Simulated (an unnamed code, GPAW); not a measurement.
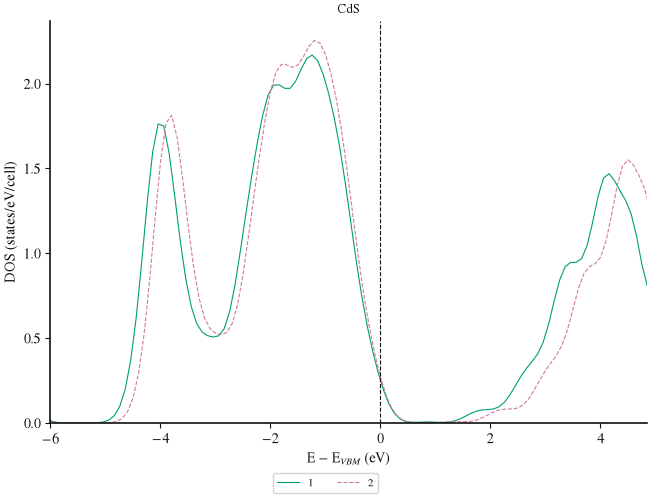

Total densities of states of zincblende CdS, space group F-43m, 2 atoms in the primitive cell (cubic a = 5.833 Å), by two methods on the same cell. The DOS curves are built from the levels of the k mesh with Gaussians 0.55 eV wide, which also blur the band edges; ripples of that width can come from the mesh. Each is counted from its own valence-band top.

> Which curve is which? The methods: LDA (GPAW), RPBE (unnamed code).

1 is LDA (GPAW); 2 is RPBE (unnamed code). LDA (GPAW) gives a gap of 0.85 eV and RPBE (unnamed code) gives a gap of 1.33 eV.

Settings. LDA (GPAW): the program's PAW data sets (release 1.2.1) made for this functional, no spin polarisation, no spin-orbit coupling, 8×8×8 k mesh, 600 eV cutoff, Fermi-Dirac smearing of 0.05 eV (GPAW 26.7.0). RPBE (unnamed code): unnamed-code PAW, no spin polarisation, no spin-orbit coupling, 8×8×8 k mesh, 420 eV cutoff, Fermi-Dirac smearing of 0.05 eV (unnamed code).

Gaps are the smallest over all k points computed. The two runs differ in program as well. The cell is at 5 GPa in RPBE (unnamed code) and −3 GPa in LDA (GPAW). LDA, GGA and most meta-GGA functionals understate gaps. The usual form of CdS is wurtzite, though both occur. RPBE (unnamed code): the PAW data sets were made with another functional.

Wall-clock times with 2 atoms in the input: RPBE band structure in the unnamed code, 12 s on 2 threads of Intel Xeon at 2.5 GHz (Skylake/Cascade Lake). The hosts were shared, and the unnamed code was a development build.
